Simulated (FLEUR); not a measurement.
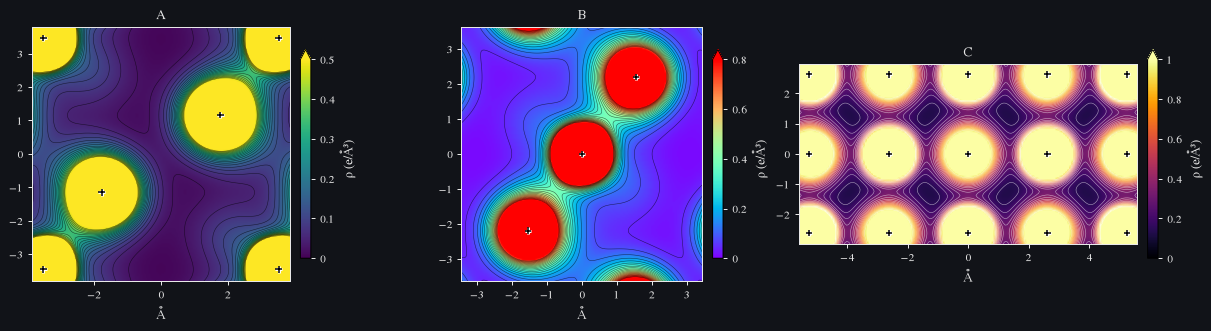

The total electron density of 3 systems, each on a plane through atoms (crosses mark nuclei in the plane).

Computed with FLEUR MaX-R8.1 (later development tree), Kohn-Sham DFT of a periodic cell, PBE, all-electron.

System 1: ZrSe2, the (110) plane of the conventional cell. Space group P-3m1.

```cif
data_structure
_symmetry_space_group_name_H-M 'P 1'
_symmetry_Int_Tables_number 1
_cell_length_a 3.7980
_cell_length_b 3.7980
_cell_length_c 6.1920
_cell_angle_alpha 90.000
_cell_angle_beta 90.000
_cell_angle_gamma 120.000
_cell_volume 77.35
loop_
_atom_site_label
_atom_site_type_symbol
_atom_site_fract_x
_atom_site_fract_y
_atom_site_fract_z
_atom_site_occupancy
Zr1 Zr 0.00000 0.00000 0.00000 1
Se1 Se 0.66667 0.33333 0.75000 1
Se2 Se 0.33333 0.66667 0.25000 1
```

System 2: HfTe2, the (110) plane of the conventional cell. Space group P-3m1; a cell that goes back to a database of computed crystals (as listed there, or changed since), not necessarily the ambient phase.

System 3: ZrS, the (100) plane of the conventional cell. Space group Fm-3m.

```
Zr S
1.0
     5.25000    0.00000    0.00000
     0.00000    5.25000    0.00000
     0.00000    0.00000    5.25000
Zr S
4 4
Direct
  0.00000 0.00000 0.00000
  0.50000 0.50000 0.00000
  0.50000 0.00000 0.50000
  0.00000 0.50000 0.50000
  0.50000 0.00000 0.00000
  0.00000 0.50000 0.00000
  0.00000 0.00000 0.50000
  0.50000 0.50000 0.50000
```

Match each panel to its system.

Panel A is system 2, HfTe2: the plane holds Hf and Te. Hf–Te (2.89 Å): ρ is about 0.36 e/Å³ halfway. Panel B is system 1, ZrSe2: the plane holds Zr and Se. Zr–Se (2.68 Å): ρ at the midpoint is about 0.4 e/Å³. Panel C is system 3, ZrS: the plane holds Zr and S. Zr–S (2.62 Å): ρ at the midpoint is about 0.33 e/Å³.

Run times: 3 timed runs behind this (PBE single point; inputs of 2 to 3 atoms) needed 54 s to 3.9 min of wall time each, on one thread of Arm Neoverse V1. Launch command: `inpgen -f crystal.txt -profile fastHighL; fleur_MPI`. The hosts were shared with other jobs, which can slow a run.
